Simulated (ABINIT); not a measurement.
**Geometry relaxation, with input and output: YSb (part 2 of 2)**

The same run, continued: YSb (Fm-3m, 2 atoms in the cell); Kohn-Sham DFT of a periodic cell, PBEsol, PseudoDojo NC SR PBEsol v0.4.1 standard, no spin polarisation (ABINIT 10.8.3); cutoff 1088.46 eV, 6×6×6 k-mesh, fermi-dirac of 0.05 eV. The structure derives from an entry of the Crystallography Open Database.

Geometry of the input (Å; fractional positions):
```
0.0000  3.0950  3.0950
3.0950  0.0000  3.0950
3.0950  3.0950  0.0000
Sb 0.0000  0.0000  0.0000
Y  0.5000  0.5000  0.5000
```

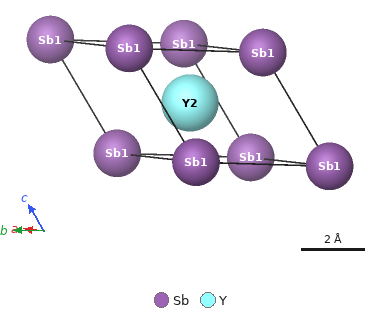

The geometry at step 2 of the log (spheres-only view of the cell of the calculation, seen at an oblique angle; atoms are numbered from 1 in the order of the input).

**Output, continued**
```
 Cartesian coordinates (xcart) [bohr]
  0.00000000000000E+00  0.00000000000000E+00  0.00000000000000E+00
  5.83613733561473E+00  5.83613733561473E+00  5.83613733561473E+00
 Reduced coordinates (xred)
  0.00000000000000E+00  0.00000000000000E+00  0.00000000000000E+00
  5.00000000000000E-01  5.00000000000000E-01  5.00000000000000E-01
 Cartesian forces (fcart) [Ha/bohr]; max,rms= 0.00000E+00 0.00000E+00 (free atoms)
 -0.00000000000000E+00 -0.00000000000000E+00 -0.00000000000000E+00
 -0.00000000000000E+00 -0.00000000000000E+00 -0.00000000000000E+00
 Gradient of E wrt nuclear positions in reduced coordinates (gred)
  0.00000000000000E+00  0.00000000000000E+00  0.00000000000000E+00
  0.00000000000000E+00  0.00000000000000E+00  0.00000000000000E+00
 Scale of Primitive Cell (acell) [bohr]
  8.25354457189833E+00  8.25354457189833E+00  8.25354457189833E+00
 Real space primitive translations (rprimd) [bohr]
  0.00000000000000E+00  5.83613733561473E+00  5.83613733561473E+00
  5.83613733561473E+00  0.00000000000000E+00  5.83613733561473E+00
  5.83613733561473E+00  5.83613733561473E+00  0.00000000000000E+00
 Unitary Cell Volume (ucvol) [Bohr^3]=  3.97563499768959E+02
 Angles (23,13,12)= [degrees]
  6.00000000000000E+01  6.00000000000000E+01  6.00000000000000E+01
 Lengths [Bohr]
  8.25354457189833E+00  8.25354457189833E+00  8.25354457189833E+00
 Stress tensor in cartesian coordinates (strten) [Ha/bohr^3]
  5.92053251349291E-05  0.00000000000000E+00  0.00000000000000E+00
  0.00000000000000E+00  5.92053251349282E-05  0.00000000000000E+00
  0.00000000000000E+00  0.00000000000000E+00  5.92053251349273E-05
 Total energy (etotal) [Ha]= -1.31653229319203E+02

 Difference of energy with previous step (new-old):
           Absolute (Ha)=-1.68353E-04
           Relative     =-1.27876E-06

--- Iteration: ( 3/50) Internal Cycle: (1/1)
--------------------------------------------------------------------------------

---SELF-CONSISTENT-FIELD CONVERGENCE--------------------------------------------

--- !BeginCycle
iteration_state: {dtset: 1, itime: 3, icycle: 1, }
solver: {iscf: 7, nstep: 80, nline: 4, wfoptalg: 0, }
tolerances: {tolvrs: 1.00E-12, }
...

     iter   Etot(hartree)      deltaE(h)  residm     vres2
 ETOT  1  -131.63808303667    -1.316E+02 3.889E-03 2.499E+02
 ETOT  2  -131.65246312453    -1.438E-02 1.581E-04 1.789E+01
 ETOT  3  -131.65353172434    -1.069E-03 5.527E-05 6.048E-01
 ETOT  4  -131.65356808108    -3.636E-05 7.573E-05 2.388E-02
 ETOT  5  -131.65356931248    -1.231E-06 2.152E-05 1.638E-04
 ETOT  6  -131.65356932304    -1.056E-08 3.315E-05 1.350E-06
 ETOT  7  -131.65356932318    -1.372E-10 9.703E-06 1.727E-07
 ETOT  8  -131.65356932319    -1.302E-11 1.608E-05 1.148E-09
 ETOT  9  -131.65356932320    -6.651E-12 4.788E-06 1.027E-10
 ETOT 10  -131.65356932319     7.020E-12 7.998E-06 4.145E-12
 ETOT 11  -131.65356932319     3.581E-12 2.397E-06 1.272E-13

 At SCF step   11       vres2   =  1.27E-13 < tolvrs=  1.00E-12 =>converged.

 Cartesian components of stress tensor (hartree/bohr^3)
  sigma(1 1)= -2.63938959E-06  sigma(3 2)=  0.00000000E+00
  sigma(2 2)= -2.63938959E-06  sigma(3 1)=  0.00000000E+00
  sigma(3 3)= -2.63938959E-06  sigma(2 1)=  0.00000000E+00

--- !ResultsGS
iteration_state: {dtset: 1, itime: 3, icycle: 1, }
comment   : Summary of ground state results
lattice_vectors:
- [  0.0000000,   5.7783334,   5.7783334, ]
- [  5.7783334,   0.0000000,   5.7783334, ]
- [  5.7783334,   5.7783334,   0.0000000, ]
lattice_lengths: [   8.17180,    8.17180,    8.17180, ]
lattice_angles: [ 60.000,  60.000,  60.000, ] # degrees, (23, 13, 12)
lattice_volume:   3.8586713E+02
convergence: {deltae:  3.581E-12, res2:  1.272E-13, residm:  2.397E-06, diffor: null, }
etotal    :  -1.31653569E+02
entropy   :   0.00000000E+00
fermie    :   2.69594440E-01
cartesian_stress_tensor: # hartree/bohr^3
- [ -2.63938959E-06,   0.00000000E+00,   0.00000000E+00, ]
- [  0.00000000E+00,  -2.63938959E-06,   0.00000000E+00, ]
- [  0.00000000E+00,   0.00000000E+00,  -2.63938959E-06, ]
pressure_GPa:   7.7654E-02
xred      :
- [  0.0000E+00,   0.0000E+00,   0.0000E+00, Sb]
- [  5.0000E-01,   5.0000E-01,   5.0000E-01,  Y]
cartesian_forces: # hartree/bohr
- [ -0.00000000E+00,  -0.00000000E+00,  -0.00000000E+00, ]
- [ -0.00000000E+00,  -0.00000000E+00,  -0.00000000E+00, ]
force_length_stats: {min:   0.00000000E+00, max:   0.00000000E+00, mean:   0.00000000E+00, }
...

 Integrated electronic density in atomic spheres:
 ------------------------------------------------
 Atom  Sphere_radius  Integrated_density
    1        2.00000         11.26237514
    2        2.00000          7.46532290

---OUTPUT-----------------------------------------------------------------------

 Cartesian coordinates (xcart) [bohr]
  0.00000000000000E+00  0.00000000000000E+00  0.00000000000000E+00
  5.77833339917060E+00  5.77833339917060E+00  5.77833339917060E+00
 Reduced coordinates (xred)
  0.00000000000000E+00  0.00000000000000E+00  0.00000000000000E+00
  5.00000000000000E-01  5.00000000000000E-01  5.00000000000000E-01
 Cartesian forces (fcart) [Ha/bohr]; max,rms= 0.00000E+00 0.00000E+00 (free atoms)
 -0.00000000000000E+00 -0.00000000000000E+00 -0.00000000000000E+00
 -0.00000000000000E+00 -0.00000000000000E+00 -0.00000000000000E+00
 Gradient of E wrt nuclear positions in reduced coordinates (gred)
  0.00000000000000E+00  0.00000000000000E+00  0.00000000000000E+00
  0.00000000000000E+00  0.00000000000000E+00  0.00000000000000E+00
 Scale of Primitive Cell (acell) [bohr]
  8.17179746102050E+00  8.17179746102049E+00  8.17179746102050E+00
 Real space primitive translations (rprimd) [bohr]
  0.00000000000000E+00  5.77833339917060E+00  5.77833339917060E+00
  5.77833339917060E+00  0.00000000000000E+00  5.77833339917060E+00
  5.77833339917060E+00  5.77833339917060E+00  0.00000000000000E+00
 Unitary Cell Volume (ucvol) [Bohr^3]=  3.85867129513572E+02
 Angles (23,13,12)= [degrees]
  6.00000000000000E+01  6.00000000000000E+01  6.00000000000000E+01
 Lengths [Bohr]
  8.17179746102050E+00  8.17179746102049E+00  8.17179746102050E+00
 Stress tensor in cartesian coordinates (strten) [Ha/bohr^3]
 -2.63938958537310E-06  0.00000000000000E+00  0.00000000000000E+00
  0.00000000000000E+00 -2.63938958537310E-06  0.00000000000000E+00
  0.00000000000000E+00  0.00000000000000E+00 -2.63938958537310E-06
 Total energy (etotal) [Ha]= -1.31653569323187E+02

 Difference of energy with previous step (new-old):
           Absolute (Ha)=-3.40004E-04
           Relative     =-2.58257E-06

--- Iteration: ( 4/50) Internal Cycle: (1/1)
--------------------------------------------------------------------------------

---SELF-CONSISTENT-FIELD CONVERGENCE--------------------------------------------

--- !BeginCycle
iteration_state: {dtset: 1, itime: 4, icycle: 1, }
solver: {iscf: 7, nstep: 80, nline: 4, wfoptalg: 0, }
tolerances: {tolvrs: 1.00E-12, }
...

     iter   Etot(hartree)      deltaE(h)  residm     vres2
 ETOT  1  -131.65354189906    -1.317E+02 1.561E-06 4.487E-01
 ETOT  2  -131.65356796953    -2.607E-05 9.199E-07 3.188E-02
 ETOT  3  -131.65356987376    -1.904E-06 5.472E-07 9.399E-04
 ETOT  4  -131.65356992996    -5.620E-08 7.179E-07 3.790E-05
 ETOT  5  -131.65356993193    -1.972E-09 3.342E-07 3.150E-07
 ETOT  6  -131.65356993194    -1.390E-11 3.814E-07 2.029E-09
 ETOT  7  -131.65356993195    -6.565E-12 1.807E-07 2.396E-10
 ETOT  8  -131.65356993194     6.906E-12 2.030E-07 4.679E-12
 ETOT  9  -131.65356993194     6.736E-12 9.703E-08 2.403E-13

 At SCF step    9       vres2   =  2.40E-13 < tolvrs=  1.00E-12 =>converged.

 Cartesian components of stress tensor (hartree/bohr^3)
  sigma(1 1)=  1.02979196E-07  sigma(3 2)=  0.00000000E+00
  sigma(2 2)=  1.02979196E-07  sigma(3 1)=  0.00000000E+00
  sigma(3 3)=  1.02979196E-07  sigma(2 1)=  0.00000000E+00

--- !ResultsGS
iteration_state: {dtset: 1, itime: 4, icycle: 1, }
comment   : Summary of ground state results
lattice_vectors:
- [  0.0000000,   5.7807308,   5.7807308, ]
- [  5.7807308,   0.0000000,   5.7807308, ]
- [  5.7807308,   5.7807308,   0.0000000, ]
lattice_lengths: [   8.17519,    8.17519,    8.17519, ]
lattice_angles: [ 60.000,  60.000,  60.000, ] # degrees, (23, 13, 12)
lattice_volume:   3.8634761E+02
convergence: {deltae:  6.736E-12, res2:  2.403E-13, residm:  9.703E-08, diffor: null, }
etotal    :  -1.31653570E+02
entropy   :   0.00000000E+00
fermie    :   2.69147799E-01
cartesian_stress_tensor: # hartree/bohr^3
- [  1.02979196E-07,   0.00000000E+00,   0.00000000E+00, ]
- [  0.00000000E+00,   1.02979196E-07,   0.00000000E+00, ]
- [  0.00000000E+00,   0.00000000E+00,   1.02979196E-07, ]
pressure_GPa:  -3.0298E-03
xred      :
- [  0.0000E+00,   0.0000E+00,   0.0000E+00, Sb]
- [  5.0000E-01,   5.0000E-01,   5.0000E-01,  Y]
cartesian_forces: # hartree/bohr
- [ -0.00000000E+00,  -0.00000000E+00,  -0.00000000E+00, ]
- [ -0.00000000E+00,  -0.00000000E+00,  -0.00000000E+00, ]
force_length_stats: {min:   0.00000000E+00, max:   0.00000000E+00, mean:   0.00000000E+00, }
...

 Integrated electronic density in atomic spheres:
 ------------------------------------------------
 Atom  Sphere_radius  Integrated_density
    1        2.00000         11.26501470
    2        2.00000          7.46737401

---OUTPUT-----------------------------------------------------------------------

 Cartesian coordinates (xcart) [bohr]
  0.00000000000000E+00  0.00000000000000E+00  0.00000000000000E+00
  5.78073077011672E+00  5.78073077011672E+00  5.78073077011672E+00
 Reduced coordinates (xred)
  0.00000000000000E+00  0.00000000000000E+00  0.00000000000000E+00
  5.00000000000000E-01  5.00000000000000E-01  5.00000000000000E-01
 Cartesian forces (fcart) [Ha/bohr]; max,rms= 0.00000E+00 0.00000E+00 (free atoms)
 -0.00000000000000E+00 -0.00000000000000E+00 -0.00000000000000E+00
 -0.00000000000000E+00 -0.00000000000000E+00 -0.00000000000000E+00
 Gradient of E wrt nuclear positions in reduced coordinates (gred)
  0.00000000000000E+00  0.00000000000000E+00  0.00000000000000E+00
  0.00000000000000E+00  0.00000000000000E+00  0.00000000000000E+00
 Scale of Primitive Cell (acell) [bohr]
  8.17518785552653E+00  8.17518785552654E+00  8.17518785552654E+00
 Real space primitive translations (rprimd) [bohr]
  0.00000000000000E+00  5.78073077011672E+00  5.78073077011672E+00
  5.78073077011672E+00  0.00000000000000E+00  5.78073077011672E+00
  5.78073077011672E+00  5.78073077011672E+00  0.00000000000000E+00
 Unitary Cell Volume (ucvol) [Bohr^3]=  3.86347605682971E+02
 Angles (23,13,12)= [degrees]
  6.00000000000000E+01  6.00000000000000E+01  6.00000000000000E+01
 Lengths [Bohr]
  8.17518785552653E+00  8.17518785552654E+00  8.17518785552654E+00
 Stress tensor in cartesian coordinates (strten) [Ha/bohr^3]
  1.02979196104497E-07  0.00000000000000E+00  0.00000000000000E+00
  0.00000000000000E+00  1.02979196109701E-07  0.00000000000000E+00
  0.00000000000000E+00  0.00000000000000E+00  1.02979196111436E-07
 Total energy (etotal) [Ha]= -1.31653569931937E+02

 Difference of energy with previous step (new-old):
           Absolute (Ha)=-6.08750E-07
           Relative     =-4.62388E-09

 At Broyd/MD step   4, gradients are converged :
  max grad (force/stress) = 1.0298E-05 < tolmxf= 2.0000E-05 ha/bohr (free atoms)

================================================================================

 ----iterations are completed or convergence reached----

 Mean square residual over all n,k,spin=   53.915E-11; max=  97.032E-09
 reduced coordinates (array xred) for    2 atoms
       0.000000000000      0.000000000000      0.000000000000
       0.500000000000      0.500000000000      0.500000000000
 rms dE/dt=  0.0000E+00; max dE/dt=  0.0000E+00; dE/dt below (all hartree)
    1       0.000000000000      0.000000000000      0.000000000000
    2       0.000000000000      0.000000000000      0.000000000000

 cartesian coordinates (angstrom) at end:
    1      0.00000000000000     0.00000000000000     0.00000000000000
    2      3.05903098383624     3.05903098383624     3.05903098383624

 cartesian forces (hartree/bohr) at end:
    1     -0.00000000000000    -0.00000000000000    -0.00000000000000
    2     -0.00000000000000    -0.00000000000000    -0.00000000000000
 frms,max,avg= 0.0000000E+00 0.0000000E+00   0.000E+00  0.000E+00  0.000E+00 h/b

 cartesian forces (eV/Angstrom) at end:
    1     -0.00000000000000    -0.00000000000000    -0.00000000000000
    2     -0.00000000000000    -0.00000000000000    -0.00000000000000
 frms,max,avg= 0.0000000E+00 0.0000000E+00   0.000E+00  0.000E+00  0.000E+00 e/A
 length scales=  8.175187855527  8.175187855527  8.175187855527 bohr
              =  4.326123105061  4.326123105061  4.326123105061 angstroms
 Fermi (or HOMO) energy (hartree) =   0.26915   Average Vxc (hartree)=  -0.38098
 Eigenvalues (hartree) for nkpt=  16  k points:
 kpt#   1, nband= 17, wtk=  0.00463, kpt=  0.0000  0.0000  0.0000 (reduced coord)
  -1.29130   -0.75386   -0.75386   -0.75252   -0.75252   -0.75252   -0.55611   -0.55611
  -0.55611   -0.09118    0.30590    0.30590    0.30590    0.31603    0.31603    0.31603
   0.34061
      occupation numbers for kpt#   1
   2.00000    2.00000    2.00000    2.00000    2.00000    2.00000    2.00000    2.00000
   2.00000    2.00000    0.00000    0.00000    0.00000    0.00000    0.00000    0.00000
   0.00000
 prteigrs : prtvol=0 or 1, do not print more k-points.

--- !EnergyTerms
iteration_state     : {dtset: 1, itime: 4, icycle: 1, }
comment             : Components of total free energy in Hartree
kinetic             :  6.46013057024931E+01
hartree             :  2.86228323040522E+01
xc                  : -3.04620774325576E+01
Ewald energy        : -8.41577910747321E+01
psp_core            :  3.02192168480371E+00
local_psp           : -9.84493281928637E+01
non_local_psp       : -1.48302315676621E+01
internal            : -1.31653368576466E+02
'-kT*entropy'       : -2.01355470294407E-04
total_energy        : -1.31653569931937E+02
total_energy_eV     : -3.58247614208020E+03
band_energy         : -1.23528363564734E+01
...

 Cartesian components of stress tensor (hartree/bohr^3)
  sigma(1 1)=  1.02979196E-07  sigma(3 2)=  0.00000000E+00
  sigma(2 2)=  1.02979196E-07  sigma(3 1)=  0.00000000E+00
  sigma(3 3)=  1.02979196E-07  sigma(2 1)=  0.00000000E+00

-Cartesian components of stress tensor (GPa)         [Pressure= -3.0298E-03 GPa]
- sigma(1 1)=  3.02975255E-03  sigma(3 2)=  0.00000000E+00
- sigma(2 2)=  3.02975255E-03  sigma(3 1)=  0.00000000E+00
- sigma(3 3)=  3.02975255E-03  sigma(2 1)=  0.00000000E+00

== END DATASET(S) ==============================================================
================================================================================

 -outvars: echo values of variables after computation  --------
            acell      8.1751878555E+00  8.1751878555E+00  8.1751878555E+00 Bohr
           etotal     -1.3165356993E+02
            fcart     -0.0000000000E+00 -0.0000000000E+00 -0.0000000000E+00
                      -0.0000000000E+00 -0.0000000000E+00 -0.0000000000E+00
            rprim      0.0000000000E+00  7.0710678119E-01  7.0710678119E-01
                       7.0710678119E-01  0.0000000000E+00  7.0710678119E-01
                       7.0710678119E-01  7.0710678119E-01  0.0000000000E+00
           strten      1.0297919610E-07  1.0297919611E-07  1.0297919611E-07
                       0.0000000000E+00  0.0000000000E+00  0.0000000000E+00
           xangst      0.0000000000E+00  0.0000000000E+00  0.0000000000E+00
                       3.0590309838E+00  3.0590309838E+00  3.0590309838E+00
             xred      0.0000000000E+00  0.0000000000E+00  0.0000000000E+00
                       5.0000000000E-01  5.0000000000E-01  5.0000000000E-01
 Calculation completed.
```

**Trajectory as extended XYZ (Å, eV, eV/Å), 4 frames, from step=0 to step=3**
```
2
Lattice="0.0000 3.0950 3.0950 3.0950 0.0000 3.0950 3.0950 3.0950 0.0000" Properties=species:S:1:pos:R:3:forces:R:3 step=0 energy=-3582.46229
Sb    0.0000    0.0000    0.0000    0.0000   0.0000   0.0000
Y     3.0950    3.0950    3.0950    0.0000   0.0000   0.0000
2
Lattice="0.0000 3.0884 3.0884 3.0884 0.0000 3.0884 3.0884 3.0884 0.0000" Properties=species:S:1:pos:R:3:forces:R:3 step=1 energy=-3582.46687
Sb    0.0000    0.0000    0.0000    0.0000   0.0000   0.0000
Y     3.0884    3.0884    3.0884    0.0000   0.0000   0.0000
2
Lattice="0.0000 3.0578 3.0578 3.0578 0.0000 3.0578 3.0578 3.0578 0.0000" Properties=species:S:1:pos:R:3:forces:R:3 step=2 energy=-3582.47613
Sb    0.0000    0.0000    0.0000    0.0000   0.0000   0.0000
Y     3.0578    3.0578    3.0578    0.0000   0.0000   0.0000
2
Lattice="0.0000 3.0590 3.0590 3.0590 0.0000 3.0590 3.0590 3.0590 0.0000" Properties=species:S:1:pos:R:3:forces:R:3 step=3 energy=-3582.47614
Sb    0.0000    0.0000    0.0000    0.0000   0.0000   0.0000
Y     3.0590    3.0590    3.0590    0.0000   0.0000   0.0000
```

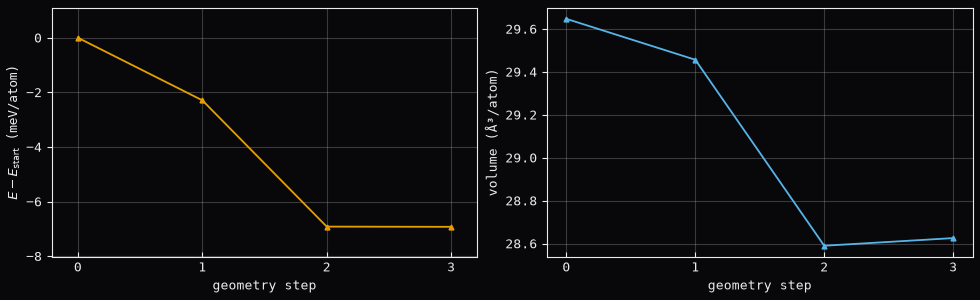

Progress of the relaxation, step by step (steps are counted from 0).

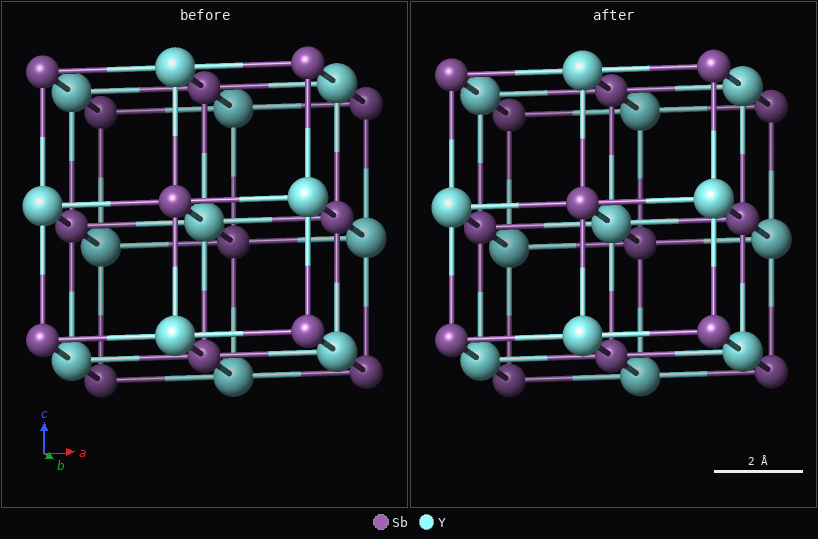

Before (left) and after (right) the relaxation, at one scale (ball-and-stick view of the cell 4 times as large as that of the calculation, set on its symmetry axes, seen at an oblique angle). The atoms keep their places relative to the cell (all moves are under 0.005 Å). The volume changes by −3.4 %, with a = b = c 6.190 → 6.118 Å (−1.2 %). Among the contacts that change: Sb1–Y2 3.095 → 3.059 Å. The space group stays Fm-3m (No. 225). The energy falls by 6.9 meV per atom in 3 geometry steps. All forces vanish by symmetry, so only the cell relaxes. (Atoms are counted from 1 in the order of the input.)

The command was `mpirun --bind-to none -np 4 abinit run.abi > log 2>&1`.
